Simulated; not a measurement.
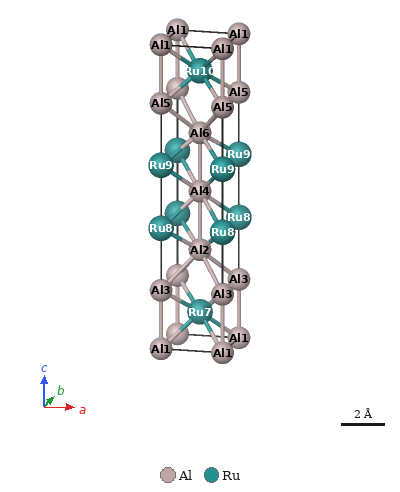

**Figure 1.** The structure as given in the input (ball-and-stick view of the cell of the calculation, seen slightly off an axis; atoms are numbered from 1 in the order of the input).

**Al3Ru2: a changed input and its effect**

System: Al3Ru2 (10 atoms in the cell).
Method of run A: DFT, PBEsol, plane waves, PAW, no spin polarisation.

The structure derives from a Materials Project entry. Text and figures count atoms from 1; the logs count them from 0 in places.

The input, run A:
```yaml
crystal:
  lattice:
    - [2.9811619142, 0.0, 0.0]
    - [0.0, 2.9811619142, 0.0]
    - [0.0, 0.0, 14.6879823318]
  atoms:
    - { symbol: Al, position: [0.0, 0.0, 0.0] }
    - { symbol: Al, position: [0.5, 0.5, 0.3077382623] }
    - { symbol: Al, position: [0.0, 0.0, 0.1922617377] }
    - { symbol: Al, position: [0.5, 0.5, 0.5] }
    - { symbol: Al, position: [0.0, 0.0, 0.8077382623] }
    - { symbol: Al, position: [0.5, 0.5, 0.6922617377] }
    - { symbol: Ru, position: [0.5, 0.5, 0.1036634877] }
    - { symbol: Ru, position: [0.0, 0.0, 0.3963365123] }
    - { symbol: Ru, position: [0.0, 0.0, 0.6036634877] }
    - { symbol: Ru, position: [0.5, 0.5, 0.8963365123] }
basis:
  ecutwfc: 420
  ecutrho_ratio: 8
kpoints:
  mp_grid: { grid: [12, 12, 4] }
hamiltonian:
  xc: pbesol
scf:
  occupations: { method: gaussian, width: 0.1 }
output:
  forces: true
  eigenvalues: true
  stress: true
```

Launched with:
```bash
dft run input.yaml --threads 1 --pin off --max-ram 2560MiB --backend cpu --events-out ev --progress --plain --runs-dir out
```

Hardware: 1 thread of Intel Xeon (Sapphire Rapids), 64 GiB of memory available, shared host.

Output, shortened to warnings, some set-up lines, iterations and results (run A):
```
Basis set: ecut = 420 eV, 2437 PW (Γ), exchange–correlation on 60×60×288 points (8 copies of the dense FFT grid, shifted against one another)
Symmetry: 32 space group operations
k-points: 84 of 576
Initial density: superposition of atomic densities (neutral atoms: chi_scale 0, normalization atom), corrected by the library's trained network
[...]
SCF iter   1: F=—  HF=-26419.751952 eV  |F-HF|=—  |Δ(HF+E_count)|=         —  Δρ=4.41e-3  dr2=4.40e-2  ethr=1.77e-3  ⟨swp⟩=6.9  Hψ=16535  notcnv=0  defer=32
SCF iter   2: F=—  HF=-26419.746242 eV  |F-HF|=—  |Δ(HF+E_count)|=   5.71e-3  Δρ=2.38e-3  dr2=1.61e-2  ethr=5.36e-5  ⟨swp⟩=1.0  Hψ=4959  notcnv=0  defer=44
SCF iter   3: F=—  HF=-26419.743655 eV  |F-HF|=—  |Δ(HF+E_count)|=   2.59e-3  Δρ=3.96e-4  dr2=3.52e-4  ethr=1.97e-5  ⟨swp⟩=2.0  Hψ=5622  notcnv=0  defer=44
SCF iter   4: F=—  HF=-26419.743567 eV  |F-HF|=—  |Δ(HF+E_count)|=   8.76e-5  Δρ=1.20e-4  dr2=5.04e-5  ethr=4.29e-7  ⟨swp⟩=2.0  Hψ=7125  notcnv=0  defer=44
SCF iter   5: F=—  HF=-26419.743567 eV  |F-HF|=—  |Δ(HF+E_count)|=   2.65e-8  Δρ=3.57e-5  dr2=2.99e-6  ethr=6.14e-8  ⟨swp⟩=2.3  Hψ=6253  notcnv=0  defer=44
SCF iter   6: F=-26419.743566 eV  HF=-26419.743566 eV  |F-HF|=2.55e-8  |Δ(HF+E_count)|=   8.13e-7  Δρ=8.39e-6  dr2=5.25e-8  ethr=1.22e-10  ⟨swp⟩=9.3  Hψ=21702  notcnv=0
SCF 1 converged in 6 iterations: F = -26419.743566 eV  dr2 = 5.25e-8
SCF converged after 6 iterations
Free energy (F): -26419.743566 eV
Harris-Foulkes:  -26419.743566 eV  (|F-HF|=2.55e-8)
Internal energy: -26419.727012 eV  (E = F + TS)
E sigma→0 (E₀):  -26419.735289 eV
Entropy (-TS):   -0.016554 eV (-1.655 meV/atom)
Fermi energy:    15.332870 eV
--- Per-component energies (eV) ---
  E_band       = -487.920266
  E_kinetic    = 2234.334136
  E_local      = -8255.695411  (includes V_loc(G=0)·N_el)
  E_nonlocal   = 1447.854522
  E_hartree    = 3076.637664
  E_xc         = -1008.733068
  E_vxc        = -1148.416896  (∫ρ·V_xc dr)
  E_paw        = -16332.301191  (= ΣΔE_a)
  E_vpaw       = -919.265418  (= ΣTr[D̂ρ^β])
  E_aug_tail   = 0.000162  (compensation charges beyond the density's cutoff)
  E_ewald      = -7582.951845
  E_core_change = 1.128018  (= ΣΔE_core)
  E_smearing   = -0.016554  (= −TS)
  E_closure    = 0.000000  (closes the sum)
  Σ components = -26419.743566   (vs F -26419.743566, Δ=0.00e0)
--- Forces (eV/Å), atoms counted from 1 ---
  atom   1  Al    -0.00000000    -0.00000000     0.00000000
  atom   2  Al    -0.00000000    -0.00000000    -0.00001248
  atom   3  Al     0.00000000     0.00000000     0.00001248
  atom   4  Al    -0.00000000    -0.00000000     0.00000000
  atom   5  Al    -0.00000000    -0.00000000    -0.00001248
  atom   6  Al     0.00000000     0.00000000     0.00001248
  atom   7  Ru     0.00000000    -0.00000000     0.00016501
  atom   8  Ru    -0.00000000    -0.00000000    -0.00016501
  atom   9  Ru     0.00000000    -0.00000000     0.00016501
  atom  10  Ru    -0.00000000    -0.00000000    -0.00016501
  max |Σ_I F_I| component: 8.67e-19 eV/Å
--- Stress (GPa, compression-positive) ---
       11.122080      -0.000000      -0.000000
       -0.000000      11.122080       0.000000
       -0.000000       0.000000       0.000557
  P = ⅓ Tr σ = 7.4149 GPa (74.149 kbar)
```

For run B the input was changed thus:
```diff
-    - [2.9811619142, 0.0, 0.0]
-    - [0.0, 2.9811619142, 0.0]
-    - [0.0, 0.0, 14.6879823318]
+    - [3.0733627982, 0.0, 0.0]
+    - [0.0, 3.0733627982, 0.0]
+    - [0.0, 0.0, 14.2516646835]
-    - { symbol: Al, position: [0.5, 0.5, 0.3077382623] }
-    - { symbol: Al, position: [0.0, 0.0, 0.1922617377] }
+    - { symbol: Al, position: [0.5, 0.5, 0.3062567814] }
+    - { symbol: Al, position: [0.0, 0.0, 0.1937432186] }
-    - { symbol: Al, position: [0.0, 0.0, 0.8077382623] }
-    - { symbol: Al, position: [0.5, 0.5, 0.6922617377] }
-    - { symbol: Ru, position: [0.5, 0.5, 0.1036634877] }
-    - { symbol: Ru, position: [0.0, 0.0, 0.3963365123] }
-    - { symbol: Ru, position: [0.0, 0.0, 0.6036634877] }
-    - { symbol: Ru, position: [0.5, 0.5, 0.8963365123] }
+    - { symbol: Al, position: [0.0, 0.0, 0.8062567814] }
+    - { symbol: Al, position: [0.5, 0.5, 0.6937432186] }
+    - { symbol: Ru, position: [0.5, 0.5, 0.1056584131] }
+    - { symbol: Ru, position: [0.0, 0.0, 0.3943415869] }
+    - { symbol: Ru, position: [0.0, 0.0, 0.6056584131] }
+    - { symbol: Ru, position: [0.5, 0.5, 0.8943415869] }
-  ecutrho_ratio: 8
```

How does run B compare with run A?

With the same functional and potentials, run B lies 27.4 meV per atom lower (other lines of the input change too). The pressure goes from 7.41 to 0.05 GPa. The largest force goes from 0.000 to 0.049 eV/Å. The volume per atom goes from 13.05 to 13.46 Å³. The number of SCF iterations is the same. The plane waves at Γ go from 2437 to 2615.

Output, shortened to warnings, some set-up lines, iterations and results (run B):
```
Basis set: ecut = 420 eV, 2615 PW (Γ), exchange–correlation on 48×48×192 points (8 copies of the dense FFT grid, shifted against one another)
Symmetry: 32 space group operations
k-points: 84 of 576
Initial density: superposition of atomic densities (neutral atoms: chi_scale 0, normalization atom), corrected by the library's trained network
[...]
SCF iter   1: F=—  HF=-26420.026699 eV  |F-HF|=—  |Δ(HF+E_count)|=         —  Δρ=4.38e-3  dr2=5.67e-2  ethr=1.77e-3  ⟨swp⟩=6.7  Hψ=16323  notcnv=0  defer=41
SCF iter   2: F=—  HF=-26420.020577 eV  |F-HF|=—  |Δ(HF+E_count)|=   6.12e-3  Δρ=2.28e-3  dr2=1.99e-2  ethr=6.91e-5  ⟨swp⟩=1.0  Hψ=4956  notcnv=0  defer=54
SCF iter   3: F=—  HF=-26420.017507 eV  |F-HF|=—  |Δ(HF+E_count)|=   3.07e-3  Δρ=4.04e-4  dr2=5.41e-4  ethr=2.43e-5  ⟨swp⟩=2.0  Hψ=5413  notcnv=0  defer=54
SCF iter   4: F=—  HF=-26420.017406 eV  |F-HF|=—  |Δ(HF+E_count)|=   1.01e-4  Δρ=1.14e-4  dr2=3.53e-5  ethr=6.60e-7  ⟨swp⟩=2.0  Hψ=6232  notcnv=0  defer=54
SCF iter   5: F=—  HF=-26420.017395 eV  |F-HF|=—  |Δ(HF+E_count)|=   1.12e-5  Δρ=2.91e-5  dr2=1.59e-6  ethr=4.30e-8  ⟨swp⟩=2.1  Hψ=6843  notcnv=0  defer=54
SCF iter   6: F=-26420.017394 eV  HF=-26420.017394 eV  |F-HF|=1.90e-8  |Δ(HF+E_count)|=   5.76e-7  Δρ=5.72e-6  dr2=3.41e-8  ethr=1.22e-10  ⟨swp⟩=9.3  Hψ=21728  notcnv=0
SCF 1 converged in 6 iterations: F = -26420.017394 eV  dr2 = 3.41e-8
SCF converged after 6 iterations
Free energy (F): -26420.017394 eV
Harris-Foulkes:  -26420.017394 eV  (|F-HF|=1.90e-8)
Internal energy: -26420.000265 eV  (E = F + TS)
E sigma→0 (E₀):  -26420.008829 eV
Entropy (-TS):   -0.017130 eV (-1.713 meV/atom)
Fermi energy:    14.747560 eV
--- Per-component energies (eV) ---
  E_band       = -531.354483
  E_kinetic    = 2224.966285
  E_local      = -8162.973936  (includes V_loc(G=0)·N_el)
  E_nonlocal   = 1446.094091
  E_hartree    = 3011.201989
  E_xc         = -1005.152844
  E_vxc        = -1143.771889  (∫ρ·V_xc dr)
  E_paw        = -16331.255336  (= ΣΔE_a)
  E_vpaw       = -918.072239  (= ΣTr[D̂ρ^β])
  E_aug_tail   = -0.000770  (compensation charges beyond the density's cutoff)
  E_ewald      = -7604.007762
  E_core_change = 1.128018  (= ΣΔE_core)
  E_smearing   = -0.017130  (= −TS)
  E_closure    = 0.000000  (closes the sum)
  Σ components = -26420.017394   (vs F -26420.017394, Δ=0.00e0)
--- Forces (eV/Å), atoms counted from 1 ---
  atom   1  Al     0.00000000     0.00000000    -0.00000000
  atom   2  Al     0.00000000     0.00000000    -0.03939476
  atom   3  Al    -0.00000000     0.00000000     0.03939476
  atom   4  Al    -0.00000000     0.00000000    -0.00000000
  atom   5  Al     0.00000000     0.00000000    -0.03939476
  atom   6  Al    -0.00000000     0.00000000     0.03939476
  atom   7  Ru     0.00000000    -0.00000000    -0.04911064
  atom   8  Ru     0.00000000    -0.00000000     0.04911064
  atom   9  Ru     0.00000000    -0.00000000    -0.04911064
  atom  10  Ru     0.00000000    -0.00000000     0.04911064
  max |Σ_I F_I| component: 6.94e-18 eV/Å
--- Stress (GPa, compression-positive) ---
       -0.067082       0.000000       0.000000
       -0.000000      -0.067082       0.000000
        0.000000       0.000000       0.278024
  P = ⅓ Tr σ = 0.0480 GPa (0.480 kbar)
```

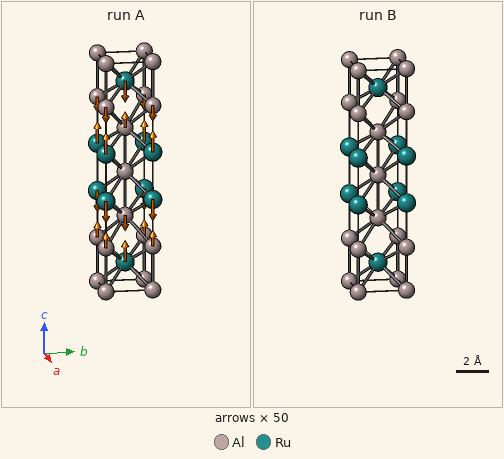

**Figure 2.** The two input geometries at one scale (ball-and-stick view of the cell of the calculation, seen slightly off an axis). The orange arrows on the first give the shifts of the atoms relative to the cell, with their mean removed, magnified 50 times. The largest moves relative to the cell, 0.028 Å, are those of Ru atoms. Largest moves by element: Ru 0.028 Å, Al 0.021 Å. (The mean shift of all atoms is removed.) Cell: a = b 2.981 → 3.073 Å (+3.1 %), c 14.688 → 14.252 Å (−3.0 %). Volume +3.1 %. Among the contacts that change: Al–Al 2.824 → 2.761 Å, Al–Ru 2.600 → 2.644 Å, Al–Ru 2.477 → 2.510 Å, Al–Al 2.706 → 2.701 Å.

The two runs side by side:

```tsv
quantity	run A	run B
outcome	converged	converged
free energy per atom (eV)	−2641.9744	−2642.0017
energy per atom, smearing taken to zero (eV)	−2641.9735	−2642.0009
gap on the mesh (eV)	0.00	0.00
pressure (GPa)	7.41	0.05
volume per atom (Å³)	13.05	13.46
largest force (eV/Å)	0.000	0.049
SCF iterations	6	6
irreducible k-points	84	84
plane waves at Γ	2437	2615
wall time (shared host)	24 s	23 s
```
